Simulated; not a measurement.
**What a change does: single-point calculation on BN**

System: BN (P6₃/mmc, 4 atoms in the cell).
Method of run A: DFT, PBE, plane waves, PAW, no spin polarisation.

The structure derives from an entry of the Crystallography Open Database. The geometry comes from this level: r2scan-rvv10. Text and figures count atoms from 1; the logs count them from 0 in places.

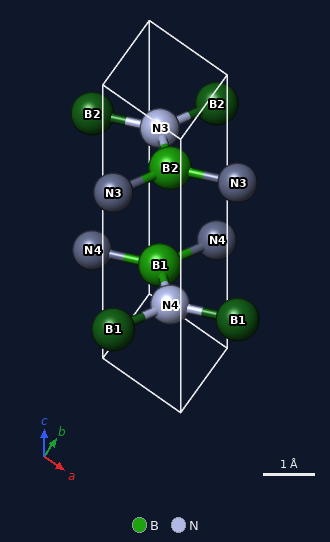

Figure 1. The input geometry (ball-and-stick view of the cell of the calculation, seen at an oblique angle; neighbours outside the cell are drawn fainter; atoms are numbered from 1 in the order of the input). An atom can appear more than once, as a periodic image.

## Input, run A
```yaml
crystal:
  lattice:
    - [2.5005826042, 0.0, 0.0]
    - [-1.2502913021, 2.1655680595, 0.0]
    - [0.0, 0.0, 6.5236361402]
  atoms:
    - { symbol: B, position: [0.3333333333, 0.6666666667, 0.25] }
    - { symbol: B, position: [0.6666666667, 0.3333333333, 0.75] }
    - { symbol: "N", position: [0.3333333333, 0.6666666667, 0.75] }
    - { symbol: "N", position: [0.6666666667, 0.3333333333, 0.25] }
kpoints:
  mp_grid: { grid: [9, 9, 4] }
hamiltonian:
  xc: pbe
scf:
  occupations: { method: fixed }
  n_extra_bands: 5
output:
  forces: true
  stress: true
  eigenvalues: true
```

Launched with:
```bash
dft run input.yaml --threads 4 --pin off --max-ram 3686MiB --backend cpu --events-out ev --progress --plain --runs-dir out
```

Hardware: 4 threads of Arm Neoverse N1, 112 GiB of memory available, shared host.

## Output, shortened to warnings, some set-up lines, iterations and results (run A)
```
Basis set: ecut = 420 eV, 687 PW (Γ), exchange–correlation on 36×36×90 points (8 copies of the dense FFT grid, shifted against one another)
Symmetry: 24 space group operations
k-points: 36 of 324
Initial density: superposition of atomic densities (neutral atoms: chi_scale 0, normalization atom), corrected by the library's trained network
[...]
SCF iter   1: F=—  HF=-1084.790391 eV  |F-HF|=—  |Δ(HF+E_count)|=         —  Δρ=1.40e-3  dr2=1.59e-4  ethr=1.77e-3  ⟨swp⟩=4.9  Hψ=2278  notcnv=0  defer=96
SCF iter   2: F=—  HF=-1084.791476 eV  |F-HF|=—  |Δ(HF+E_count)|=   1.09e-3  Δρ=7.22e-4  dr2=3.53e-5  ethr=9.91e-7  ⟨swp⟩=2.1  Hψ=1102  notcnv=0  defer=108
SCF iter   3: F=—  HF=-1084.791824 eV  |F-HF|=—  |Δ(HF+E_count)|=   3.48e-4  Δρ=2.78e-4  dr2=1.33e-5  ethr=2.21e-7  ⟨swp⟩=2.0  Hψ=792  notcnv=0  defer=108
SCF iter   4: F=-1084.791847 eV  HF=-1084.791847 eV  |F-HF|=3.45e-7  |Δ(HF+E_count)|=   2.34e-5  Δρ=2.18e-5  dr2=6.96e-8  ethr=8.31e-8  ⟨swp⟩=2.0  Hψ=704  notcnv=0  defer=108
SCF iter   5: F=-1084.791847 eV  HF=-1084.791847 eV  |F-HF|=2.64e-8  |Δ(HF+E_count)|=   3.60e-7  Δρ=5.53e-6  dr2=4.89e-9  ethr=4.35e-10  ⟨swp⟩=2.0  Hψ=713  notcnv=0  defer=108
SCF iter   6: F=-1084.791847 eV  HF=-1084.791847 eV  |F-HF|=4.79e-10  |Δ(HF+E_count)|=   2.93e-8  Δρ=7.75e-7  dr2=8.39e-11  ethr=3.06e-11  ⟨swp⟩=7.0  Hψ=2341  notcnv=0
SCF 1 converged in 6 iterations: F = -1084.791847 eV  dr2 = 8.39e-11
SCF converged after 6 iterations
Free energy (F): -1084.791847 eV
Harris-Foulkes:  -1084.791847 eV  (|F-HF|=4.79e-10)
Internal energy: -1084.791847 eV  (E = F + TS)
E sigma→0 (E₀):  -1084.791847 eV
Fermi energy:    4.956706 eV
--- Per-component energies (eV) ---
  E_band       = -34.689853
  E_kinetic    = 367.435490
  E_local      = -676.313573  (includes V_loc(G=0)·N_el)
  E_nonlocal   = 115.765566
  E_hartree    = 216.613806
  E_xc         = -184.599272
  E_vxc        = -229.046093  (∫ρ·V_xc dr)
  E_paw        = -413.701985  (= ΣΔE_a)
  E_vpaw       = -45.759214  (= ΣTr[D̂ρ^β])
  E_aug_tail   = 0.000197  (compensation charges beyond the density's cutoff)
  E_ewald      = -509.992076
  E_smearing   = -0.000000  (= −TS)
  E_closure    = -0.000000  (closes the sum)
  Σ components = -1084.791847   (vs F -1084.791847, Δ=0.00e0)
--- Forces (eV/Å), atoms counted from 1 ---
  atom   1  B     -0.00000000    -0.00000000     0.00000000
  atom   2  B      0.00000000     0.00000000     0.00000000
  atom   3  N      0.00000000    -0.00000000     0.00000000
  atom   4  N      0.00000000     0.00000000     0.00000000
  max |Σ_I F_I| component: 6.48e-17 eV/Å
--- Stress (GPa, compression-positive) ---
        5.186795       0.000000       0.000000
        0.000000       5.186795       0.000000
        0.000000       0.000000       3.609054
  P = ⅓ Tr σ = 4.6609 GPa (46.609 kbar)
```

For run B the input was changed thus:
```diff
-  occupations: { method: fixed }
+  occupations: { method: tetrahedron }
```

Predict how the results change.

The energy doesn't change within 0.01 meV per atom. The SCF takes 4 iterations against 6.

## Output, shortened to warnings, some set-up lines, iterations and results (run B)
```
Warning: output.forces, output.stress, relax.cell or npt_langevin: where a Kohn–Sham band that disperses or a degenerate level is filled in part under the method tetrahedron, the forces or the stress that this run publishes need not agree with its energy (scf.occupations.method in the input reference, under Limitations); prefer a smearing scheme for the forces or the stress
Basis set: ecut = 420 eV, 687 PW (Γ), exchange–correlation on 36×36×90 points (8 copies of the dense FFT grid, shifted against one another)
Symmetry: 24 space group operations
k-points: 36 of 324
Initial density: superposition of atomic densities (neutral atoms: chi_scale 0, normalization atom), corrected by the library's trained network
[...]
SCF iter   1: F=—  HF=-1084.790374 eV  |F-HF|=—  |Δ(HF+E_count)|=         —  Δρ=1.40e-3  dr2=1.58e-4  ethr=1.77e-3  ⟨swp⟩=6.1  Hψ=2799  notcnv=0
SCF iter   2: F=—  HF=-1084.791475 eV  |F-HF|=—  |Δ(HF+E_count)|=   1.10e-3  Δρ=7.22e-4  dr2=3.54e-5  ethr=9.91e-7  ⟨swp⟩=2.8  Hψ=1227  notcnv=0  defer=36
SCF iter   3: F=—  HF=-1084.791824 eV  |F-HF|=—  |Δ(HF+E_count)|=   3.49e-4  Δρ=2.78e-4  dr2=1.33e-5  ethr=2.22e-7  ⟨swp⟩=2.8  Hψ=911  notcnv=0  defer=36
SCF iter   4: F=-1084.791847 eV  HF=-1084.791847 eV  |F-HF|=3.38e-7  |Δ(HF+E_count)|=   2.34e-5  Δρ=2.21e-5  dr2=7.46e-8  ethr=6.25e-10  ⟨swp⟩=4.6  Hψ=2456  notcnv=0
SCF 1 converged in 4 iterations: F = -1084.791847 eV  dr2 = 7.46e-8
SCF converged after 4 iterations
Stability not checked: this state was not tested for a lower state beside it, because cold or Methfessel-Paxton smearing, or corrected tetrahedra, fill the levels in a way that the test cannot read (fill_not_monotonic; see scf.lower_state_search)
Free energy (F): -1084.791847 eV
Harris-Foulkes:  -1084.791847 eV  (|F-HF|=3.38e-7)
Internal energy: -1084.791847 eV  (E = F + TS)
E sigma→0 (E₀):  -1084.791847 eV
Fermi energy:    4.956708 eV
--- Per-component energies (eV) ---
  E_band       = -34.691012
  E_kinetic    = 367.435969
  E_local      = -676.314467  (includes V_loc(G=0)·N_el)
  E_nonlocal   = 115.765660
  E_hartree    = 216.614241
  E_xc         = -184.599386
  E_vxc        = -229.046226  (∫ρ·V_xc dr)
  E_paw        = -413.701985  (= ΣΔE_a)
  E_vpaw       = -45.759205  (= ΣTr[D̂ρ^β])
  E_aug_tail   = 0.000197  (compensation charges beyond the density's cutoff)
  E_ewald      = -509.992076
  E_smearing   = -0.000000  (= −TS)
  E_closure    = -0.000000  (closes the sum)
  Σ components = -1084.791847   (vs F -1084.791847, Δ=0.00e0)
--- Forces (eV/Å), atoms counted from 1 ---
  atom   1  B      0.00000000    -0.00000000     0.00000000
  atom   2  B      0.00000000     0.00000000     0.00000000
  atom   3  N      0.00000000    -0.00000000     0.00000000
  atom   4  N     -0.00000000     0.00000000     0.00000000
  max |Σ_I F_I| component: 2.13e-16 eV/Å
--- Stress (GPa, compression-positive) ---
        5.185146       0.000000       0.000000
        0.000000       5.185146       0.000000
        0.000000       0.000000       3.607083
  P = ⅓ Tr σ = 4.6591 GPa (46.591 kbar)
```

## The two runs side by side

```tsv
quantity	run A	run B
outcome	converged	converged
free energy per atom (eV)	−271.1980	−271.1980
gap on the mesh (eV)	4.39	4.39
pressure (GPa)	4.66	4.66
largest force (eV/Å)	0.000	0.000
SCF iterations	6	4
irreducible k-points	36	36
plane waves at Γ	687	687
wall time (shared host)	0.67 s	0.6 s
```
